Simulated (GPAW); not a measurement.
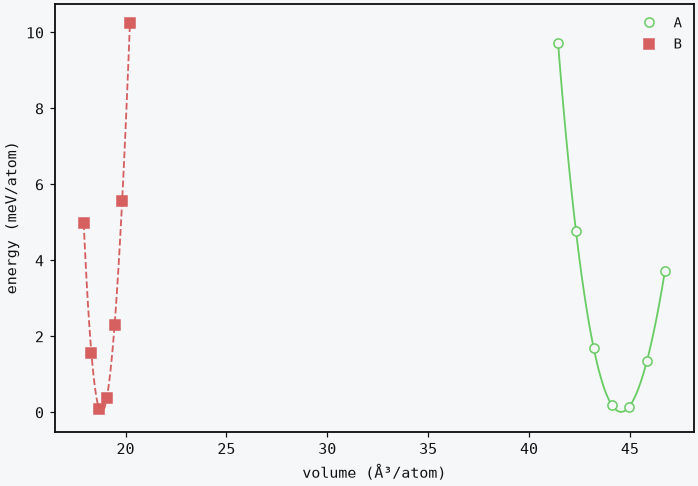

The figure compares two calculations of the energy against volume, each curve from its own zero. The first is for KF, space group Fm-3m (No. 225).

The cell holds 2 atoms.

Calculation (GPAW 26.7.0): PAW DFT in plane waves, on a grid or in atomic orbitals, no spin polarisation; energies at scaled volumes of the given cell, shape and fractions fixed, counted from the fit's minimum, third-order Birch-Murnaghan fit. Level: r2SCAN.

- k mesh: 9×9×9
- occupations: Fermi–Dirac
- smearing width: 0.05 eV
- potentials: GPAW PAW data sets (gpaw data 1.2.1)
- wave cutoff: 800 eV
- program settings: basis pw

In the second, F is replaced by I on all its sites, which gives KI in the same structure. The second calculation uses wave cutoff 600 eV and k mesh 7×7×7.

Which of A and B is the second calculation, and what did the change do?

A. The equilibrium volume rises from 18.82 to 44.56 Å³/atom (+137 %) and the bulk modulus falls from 35.3 to 12.3 GPa (−65 %).

For both, limits of the calculation: the fit and the printed pressures may not fully agree, or the minimum may lie near the end of the range.

V0 and the bulk modulus come from third-order Birch–Murnaghan fits.

Cost: of two timed runs behind this (r2SCAN equation of state; inputs of 2 atoms), the shorter took 6.6 min of wall time and the longer 8.8 min, on one thread of Arm Neoverse V1 or Arm Neoverse V2. The hosts were shared with other jobs, which can slow a run.
